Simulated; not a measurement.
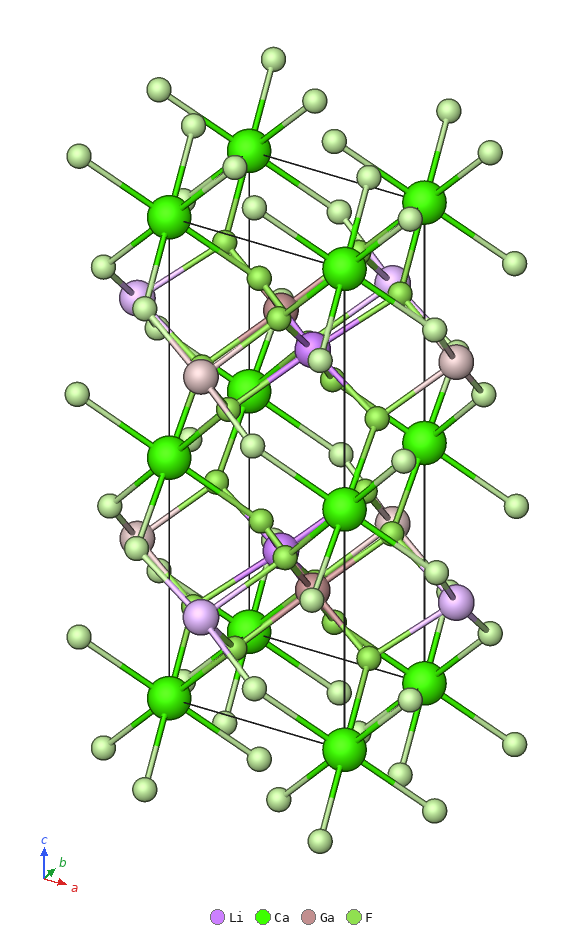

Shown here is a ball-and-stick view of the crystal, taken slightly off an axis. Lines trace the edges of the conventional unit cell. Bonds that leave the box are completed with the atoms at their other ends, in fainter colours.

Lattice parameters: a = 5.17 Å, b = 5.17 Å, c = 9.88 Å, α = 90.00°, β = 90.00°, γ = 120.00°.

Sticks mark Ca–F up to 2.91 Å, F–Ga up to 2.33 Å, F–Li up to 2.41 Å (cut-off distances).

The composition is LiCaGaF$_{6}$.

### Which of the 230 space groups is it?

P-31c (No. 163), with Li on 2c, Ca on 2b, Ga on 2d and F on 12i.

### What are the neighbours of Ga?

Six F in an octahedral arrangement at about 1.9 Å.

### What are the neighbours of F?

Each F has one Li, one Ca and one Ga (about 2.1 Å to Li, 2.3 Å to Ca, 1.9 Å to Ga).

### What is the topology of the bonding, in broad terms?

With all bonds counted the structure is a three-dimensional framework. Leaving out the bonds to Ca and Li, what remains is separate GaF6 groups.

The cell started as a structure listed in the Materials Project. Earlier steps of the study may have refined or changed the cell and positions. The program was used for an electronic-structure calculation on it.

Time and hardware: the run behind this (18 atoms in its input) took 20 s of wall time on one thread of Arm Neoverse V1. Command: `dft run input.yaml --threads 1 --pin off --max-ram 2560MiB --backend cpu --events-out ev --progress --plain --runs-dir out`. The host was shared, so the time is rough. The program was a development build.
